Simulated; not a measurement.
Input

```
crystal:
  lattice:
    - [-2.47805, 2.631704, 1.484833]
    - [2.47805, -2.631704, 1.484833]
    - [2.47805, 2.631704, -1.484833]
  atoms:
    - { symbol: As, position: [0.952416, 0.952416, 0.0] }
    - { symbol: Ga, position: [0.602063, 0.102063, 0.5] }
hamiltonian:
  xc: rpbe
  pseudopotentials: { kind: paw }
kpoints:
  mp_grid: { grid: [10, 10, 10] }
scf:
  occupations: { method: fermi_dirac, width: 0.05 }
output:
  forces: true
  stress: true
  eigenvalues: true
  write_density: true
  write_potential: true
  elf: true
  volumetric_format: npy
relax:
  f_tol: 0.01
  max_steps: 40
  cell: { stress_tol: 0.05 }
```

Run with:

```sh
dft run input.yaml --threads 2 --pin off --max-ram 5632MiB --backend cpu --events-out ev --progress --plain --runs-dir out
```

Below, planes, directions and counts refer to the conventional cell (a = 5.19 Å, b = 5.20 Å, c = 2.94 Å, α = 90.00°, β = 90.00°, γ = 90.00°).

The fields are those of the run's last geometry, not of the input's.

Space group Imm2; a cell that goes back to a database of computed crystals (as listed there, or changed since), not necessarily the ambient phase.

Level of theory: Kohn-Sham DFT of a periodic cell, RPBE, built-in PAW.

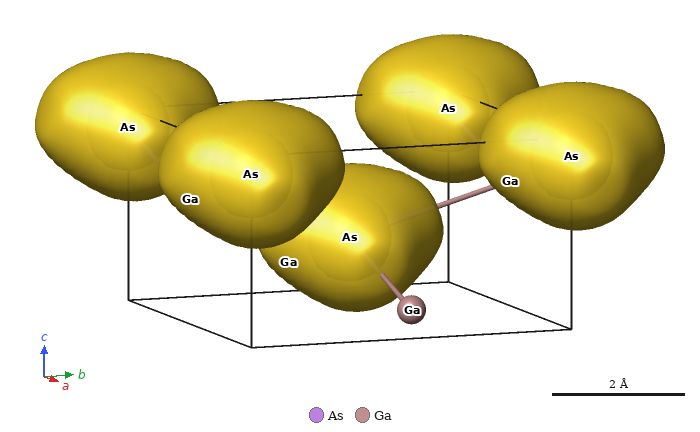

GaAs. Isosurface of the ELF at 0.55 (yellow), seen slightly off an axis. Only the valence region is drawn (cores and ρ < 0.01 e/Å³ removed). Sticks mark near contacts.

Q: Where are the electrons localised?

A: The ELF exceeds this value in two regions on As in which the atom's valence shell and bonds are merged, counted in one cell of 4 atoms. Any copies at cell faces, edges or corners count once. Along the contacts the grid gives the following. Ga–As (2.70 Å): the ELF peaks at about 0.70 between the atoms.

Q: Does the calculation give a band gap?

A: It is metallic or semimetallic at this level of theory: no gap opens.

The RPBE cell relaxation behind this (2 atoms in its input) took 28 s of wall time on 2 threads of Intel Xeon 6975P-C (Granite Rapids), with a peak memory of 0.51 GiB. The host was shared with other jobs. The program was a development build.
